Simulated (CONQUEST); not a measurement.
## Energy of SnS along an even scaling of the cell

System: SnS (F-43m, 4 atoms in the cell).
Method: Kohn-Sham DFT of a periodic cell, PBEsol, PseudoDojo NC PBEsol, no spin polarisation (CONQUEST 1.3).

The 7 runs differ only in the geometry, by an even scaling of the cell at fixed fractional positions. The structure derives from a Materials Project entry.

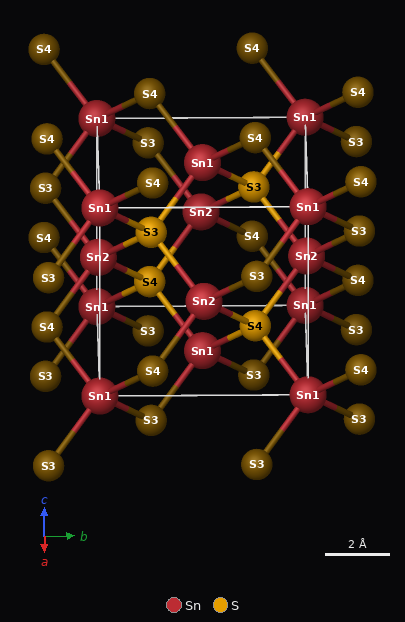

Figure 1. The structure of run 4 (ball-and-stick view of the cell 2 times as large as that of the calculation, set on its symmetry axes, seen at an oblique angle; neighbours outside the cell are drawn fainter; atoms are numbered from 1 in the order of the input). An atom can appear more than once, as a periodic image.

**Input of run 4**
```
IO.Title SnS
IO.Coordinates coords.dat
IO.FractionalAtomicCoords T
IO.Iprint 2
IO.Iprint_init 1
General.NumberOfSpecies 2
General.PseudopotentialType hamann
AtomMove.TypeOfRun static
AtomMove.FullStress T
Grid.PointsAlongX 48
Grid.PointsAlongY 48
Grid.PointsAlongZ 64
DM.SolutionMethod diagon
Diag.MPMesh T
Diag.GammaCentred T
Diag.MPMeshX 6
Diag.MPMeshY 6
Diag.MPMeshZ 4
Diag.kT 0.00183747
minE.SCTolerance 1e-6
SC.MaxIters 100
IO.AtomChargeOutput T
%block ChemicalSpeciesLabel
1 118.710 Sn
2 32.070 S
%endblock
```

Command:
```bash
OMP_NUM_THREADS=1 Conquest
```

Lattice vectors (Å) and fractional positions of run 4:
```
   4.617608    0.000000    0.000000
   0.000000    4.617608    0.000000
   0.000000    0.000000    6.530284
Sn  0.000000  0.000000  0.000000
Sn  0.500000  0.500000  0.500000
S   0.000000  0.500000  0.750000
S   0.500000  0.000000  0.250000
```

Run 5 has the same physical settings and fractional positions; its lattice vectors (Å) are:
```
   4.648189    0.000000    0.000000
   0.000000    4.648189    0.000000
   0.000000    0.000000    6.573532
```

**Results, with one run withheld**

| run | volume per atom (Å³) | free energy per atom, from the lowest run given (meV) | pressure (GPa) | gap on the mesh (eV) |
| --- | --- | --- | --- | --- |
| 1 | 32.722 | 1.76 | 0.76 | 0.00 |
| 2 | 33.418 | 0.00 | 0.01 | 0.00 |
| 3 | 34.114 | 1.44 | −0.71 | 0.01 |
| 4 | 34.810 | 6.09 | −1.44 | 0.08 |
| 5 | 35.506 | ? | ? | ? |
| 6 | 36.203 | 23.32 | −2.55 | 0.21 |
| 7 | 36.899 | 35.52 | −3.07 | 0.27 |

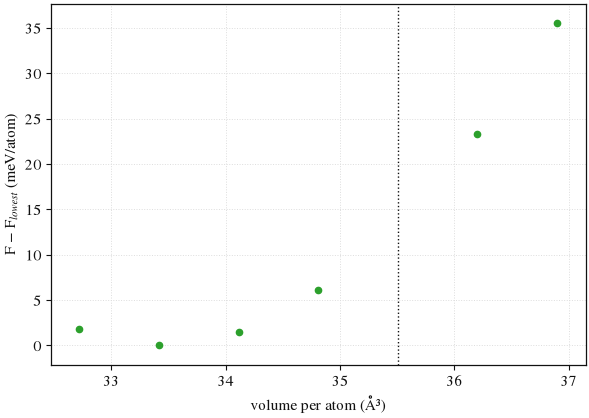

Figure 2. Free energy per atom of the runs given; the dotted line marks run 5.

Fit the runs given and predict run 5.

A cubic polynomial in V^(−2/3) (the Birch–Murnaghan form), fitted to the 6 runs given, misses them by at most 0.05 meV per atom. With x = V^(−2/3) − 0.09410 Å⁻², it reads F = 4.7054 − 4231.1 x + 9.4927e+05 x² − 2.725e+06 x³ (meV per atom). At run 5 it gives 13.42 meV per atom, and the run itself gives 13.50. The slope of the fit gives a pressure −dF/dV of −1.99 GPa there, and the run prints −1.97 GPa. The fit has its minimum at 33.436 Å³ per atom, where V d²F/dV² gives 36.8 GPa: the bulk modulus at this level, since symmetry fixes the shape and the positions. The gap on the mesh lies between 0.00 eV (run 1) and 0.27 eV (run 7); run 5 has 0.15 eV. These are gaps of this functional on this mesh, which can miss the band edges; they aren't the measured gap.

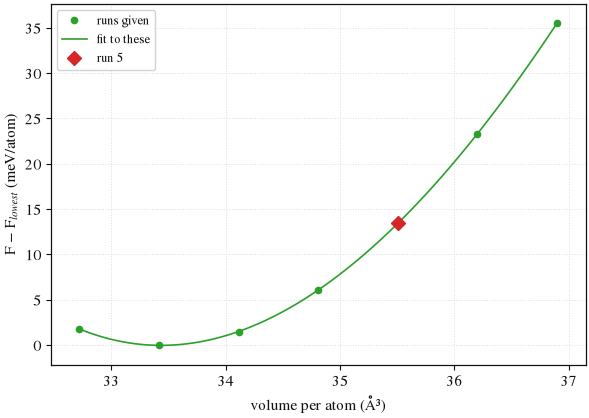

Figure 3. The fit and the withheld run.

**Some lines of the output (run 5)**
```
[...]
          DFT Total Energy                 :      -179.268181026350078 Ha
          Free Energy (E-TS)               :      -179.268415980953108 Ha
          DFT Total Energy                 :      -179.268131508586265 Ha
          Free Energy (E-TS)               :      -179.268360671143341 Ha
          DFT Total Energy                 :      -179.268261762345276 Ha
          Free Energy (E-TS)               :      -179.268357021373760 Ha
          DFT Total Energy                 :      -179.268266223264192 Ha
          Free Energy (E-TS)               :      -179.268357230004767 Ha
          DFT Total Energy                 :      -179.268266475406421 Ha
          Free Energy (E-TS)               :      -179.268357333390696 Ha
          DFT Total Energy                 :      -179.268266769054151 Ha
      | Free Energy as E-TS      =      -179.268357333390696 Ha
      |* DFT total energy        =      -179.268266769054151 Ha
    force: Average pressure:     -1.97113318 GPa
```

Notes: With a small basis of atomic orbitals these values can differ much from converged plane-wave results.

Cost: 7 timed runs behind this (PBEsol equation of state) took 29 to 35 s of wall time each (median 33 s), on one thread of Intel Xeon 6975P-C (Granite Rapids). The hosts were shared with other jobs, which can slow a run.
